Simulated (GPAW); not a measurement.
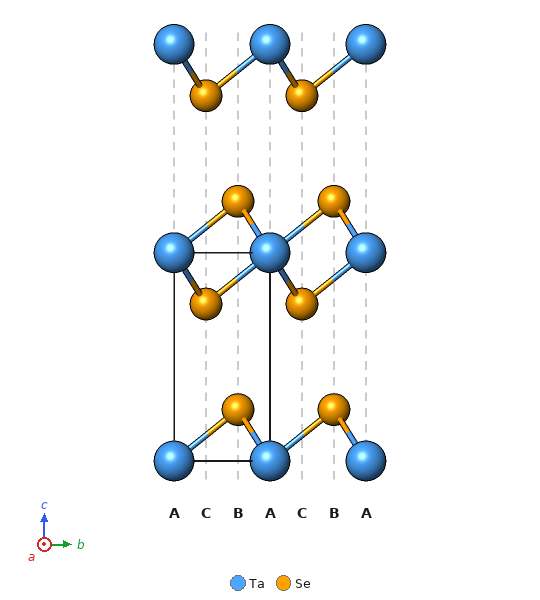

The picture looks along a close-packed row of the hexagonal mesh; c points upwards. The dashed lines mark the three columns A (0, 0), B (1/3, 2/3) and C (2/3, 1/3). The sequence starts with the first layer at or above the cell's origin.

System TaSe₂ (space group P-3m1, No. 164); source of the atomic positions: a cell listed in the Materials Project, as set up for an electronic-structure calculation.

### Give the sequence of layers in one repeat, with element and column.

Ta(A) – Se(B) – Se(C) (three layers in 6.60 Å).

### How are the Se layers alone stacked?

Se layers alone: BC, the hexagonal close-packed type.

### Which positions between or in the Se layers do the other atoms fill?

Ta: one octahedral site, counted in one hexagonal cell. One of the two gaps between Se layers is empty, 3.34 Å wide.

### What short polytype symbol fits?

Polytype symbol 1T, the symbol of a layered MX2 polytype (number of slabs in the repeat and lattice).

A run of the PBE single point behind this (3 atoms in its input) took 27 s of wall time on one thread of Intel Xeon 6975P-C (Granite Rapids). The host was shared with other jobs.
